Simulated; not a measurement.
# Energy of CaO along a shift of atoms along one path

System: CaO (R-3m, 4 atoms in the cell).
Method: DFT PBEsol, scalar-relativistic, plane waves, PAW, no spin polarisation.

The 6 runs differ only in the geometry, by a shift of atoms along one path in a fixed cell. The shift s is measured from run 4: O4 moves along the Cartesian direction (−0.58, −0.58, 0.58), and O3 with it in fixed proportion. The structure derives from an entry of the Crystallography Open Database.

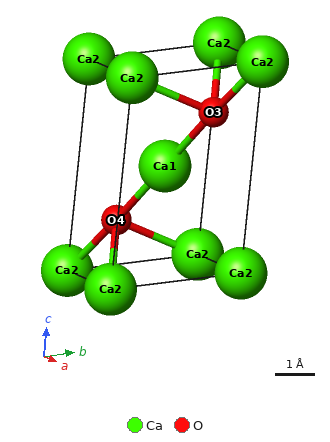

Figure 1. The structure of run 4 (ball-and-stick view of the cell of the calculation, seen slightly off an axis; atoms are numbered from 1 in the order of the input).

### Input of run 4
```yaml
crystal:
  lattice:
    - [0.0, -2.449, -2.449]
    - [-2.449, 0.0, -2.449]
    - [2.449, 2.449, -4.898]
  atoms:
    - { symbol: Ca, position: [0.5, 0.5, 0.5] }
    - { symbol: Ca, position: [0.0, 0.0, 0.0] }
    - { symbol: O, position: [0.7473489711, 0.7473489711, 0.757956542] }
    - { symbol: O, position: [0.2526510289, 0.2526510289, 0.242043458] }
basis:
  ecutwfc: 420
kpoints:
  mp_grid: { grid: [9, 9, 8] }
hamiltonian:
  xc: pbesol
scf:
  occupations: { method: gaussian, width: 0.05 }
output:
  forces: true
  stress: true
  eigenvalues: true
```

Command:
```bash
dft run input.yaml --threads 2 --pin off --max-ram 2560MiB --backend cpu --events-out ev --progress --plain --runs-dir out
```

Run 5 differs from it as follows:
```diff
-    - { symbol: O, position: [0.7473489711, 0.7473489711, 0.757956542] }
-    - { symbol: O, position: [0.2526510289, 0.2526510289, 0.242043458] }
+    - { symbol: O, position: [0.7455816185, 0.7455816185, 0.7632609033] }
+    - { symbol: O, position: [0.2544183815, 0.2544183815, 0.2367390967] }
```

### Results, with one run withheld

```csv
run,shift s of O4 (Å),"free energy per atom, from the lowest run given (meV)",pressure (GPa),gap on the mesh (eV),force along the path (eV/Å)
1,−0.1650,36.49,−7.17,3.49,2.591
2,−0.1050,7.31,−7.69,3.59,1.299
3,−0.0150,0.00,−7.81,3.61,−0.650
4,0.0000,3.05,−7.76,3.60,−0.974
5,0.0300,?,?,?,?
6,0.0450,19.47,−7.47,3.55,−1.946
```

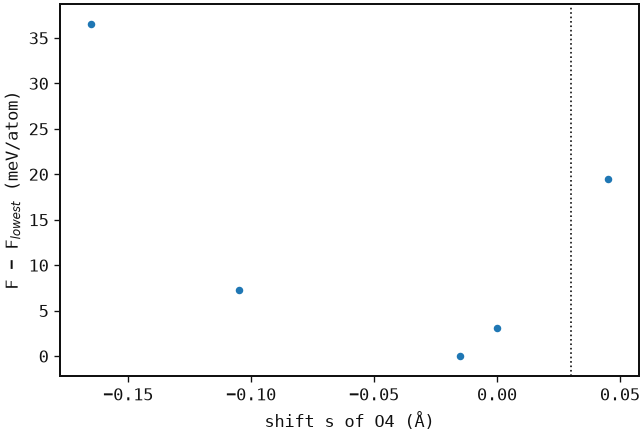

Figure 2. Free energy per atom of the runs given; the dotted line marks run 5.

Estimate the energy of run 5 from the others.

A cubic polynomial in the coordinate, fitted to the 5 runs given, misses them by under 0.01 meV per atom. With x = s + 0.0480, it reads F = −2.4008 − 16.321 x + 2703.1 x² + 13.01 x³ (meV per atom). At run 5 it gives 12.78 meV per atom, and the run itself gives 12.78. The slope of the fit gives a force −dF/ds of −1.622 eV/Å along the path (summed over the atoms that move), and the printed forces give −1.622 eV/Å. The fit has its minimum at s = −0.0450 Å. The gap on the mesh lies between 3.49 eV (run 1) and 3.61 eV (run 3); run 5 has 3.57 eV. These are gaps of this functional on this mesh, which can miss the band edges; they aren't the measured gap.

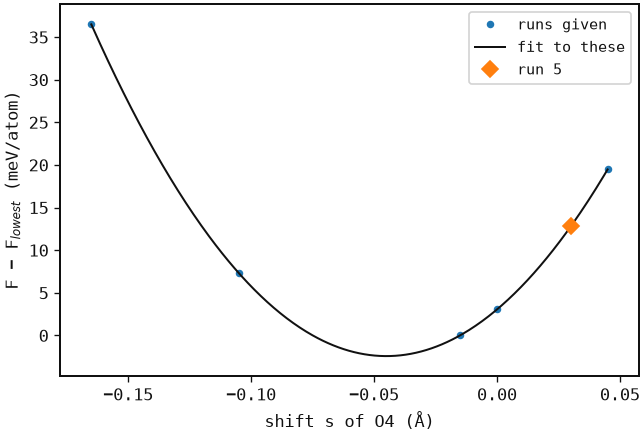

Figure 3. The fit and the withheld run.

### Output, shortened to warnings, some set-up lines, iterations and results (run 5)
```
Warning: the atoms were moved onto the symmetric positions of the space group found under crystal.symmetry.tolerance 1.0e-5 (fractional; no operation is sought that the atoms, as they stand in a round, miss by more than twice it, and no atom is moved by as much as it), and the run uses the moved positions. Before a round's move an operation carried an atom to 1.99e-5 Å from where it should land, …
Warning: crystal.symmetry: narrowed to the stabiliser of the k-point mesh — unitary ops 12 → 4; excluded 8 operations that carry a point of the 9×9×8 mesh (shift [0, 0, 0]) off the mesh (the run samples exactly the mesh kpoints.mp_grid names, as under crystal.symmetry.detect: false, and its converged state has the mesh's symmetry, not the crystal's; ε∞, the Born charges and the force constants of …
Basis set: ecut = 420 eV, 1117 PW (Γ), exchange–correlation on 48×48×90 points (8 copies of the dense FFT grid, shifted against one another)
Symmetry: 4 space group operations
k-points: 185 of 648
Initial density: superposition of atomic densities (neutral atoms: chi_scale 0, normalization atom), corrected by the library's trained network
[...]
SCF iter   1: F=—  HF=-4716.053705 eV  |F-HF|=—  |Δ(HF+E_count)|=         —  Δρ=1.37e-2  dr2=9.93e-2  ethr=1.77e-3  ⟨swp⟩=7.3  Hψ=20985  notcnv=0
SCF iter   2: F=—  HF=-4716.028157 eV  |F-HF|=—  |Δ(HF+E_count)|=   2.55e-2  Δρ=1.77e-3  dr2=1.07e-3  ethr=3.10e-4  ⟨swp⟩=2.1  Hψ=7022  notcnv=0
SCF iter   3: F=—  HF=-4716.027955 eV  |F-HF|=—  |Δ(HF+E_count)|=   2.01e-4  Δρ=6.67e-4  dr2=2.09e-4  ethr=3.33e-6  ⟨swp⟩=2.0  Hψ=6097  notcnv=0
SCF iter   4: F=—  HF=-4716.027953 eV  |F-HF|=—  |Δ(HF+E_count)|=   2.33e-6  Δρ=1.78e-4  dr2=1.10e-5  ethr=6.53e-7  ⟨swp⟩=2.3  Hψ=5012  notcnv=0
SCF iter   5: F=—  HF=-4716.027949 eV  |F-HF|=—  |Δ(HF+E_count)|=   4.13e-6  Δρ=3.73e-5  dr2=2.57e-6  ethr=3.44e-8  ⟨swp⟩=2.0  Hψ=4835  notcnv=0
SCF iter   6: F=-4716.027948 eV  HF=-4716.027948 eV  |F-HF|=5.52e-9  |Δ(HF+E_count)|=   7.33e-7  Δρ=7.22e-6  dr2=1.19e-8  ethr=3.13e-10  ⟨swp⟩=3.4  Hψ=16060  notcnv=0
SCF 1 converged in 6 iterations: F = -4716.027948 eV  dr2 = 1.19e-8
SCF converged after 6 iterations
Free energy (F): -4716.027948 eV
Harris-Foulkes:  -4716.027948 eV  (|F-HF|=5.52e-9)
Internal energy: -4716.027948 eV  (E = F + TS)
E sigma→0 (E₀):  -4716.027948 eV
Fermi energy:    8.734008 eV
--- Per-component energies (eV) ---
  E_band       = -225.733571
  E_kinetic    = 905.652368
  E_local      = -1842.668230  (includes V_loc(G=0)·N_el)
  E_nonlocal   = 225.143449
  E_hartree    = 608.493793
  E_xc         = -419.744307
  E_vxc        = -530.823221  (∫ρ·V_xc dr)
  E_paw        = -1977.446254  (= ΣΔE_a)
  E_vpaw       = -200.032733  (= ΣTr[D̂ρ^β])
  E_aug_tail   = 0.004803  (compensation charges beyond the density's cutoff)
  E_ewald      = -2215.771736
  E_core_change = 0.308164  (= ΣΔE_core)
  E_smearing   = -0.000000  (= −TS)
  E_closure    = 0.000000  (closes the sum)
  Σ components = -4716.027948   (vs F -4716.027948, Δ=0.00e0)
--- Forces (eV/Å), atoms counted from 1 ---
  atom   1  Ca    -0.00000000     0.00000000     0.00000000
  atom   2  Ca     0.00000000    -0.00000000     0.00000000
  atom   3  O     -0.46836398    -0.46836398     0.46836112
  atom   4  O      0.46836398     0.46836398    -0.46836112
  max |Σ_I F_I| component: 5.55e-17 eV/Å
--- Stress (GPa, compression-positive) ---
       -7.588555      -0.132954       0.132947
       -0.132954      -7.588555       0.132947
        0.132947       0.132947      -7.588490
  P = ⅓ Tr σ = -7.5885 GPa (-75.885 kbar)
```

Warnings of the run: the structure was made exactly symmetric; the k-point mesh lowers the symmetry that the run can use.

Time and hardware: 6 timed runs behind this (PBEsol single point; inputs of 4 atoms) took 7.6 to 9.8 s of wall time each (median 8.7 s), on 2 threads (processor not recorded). The program was a development build.
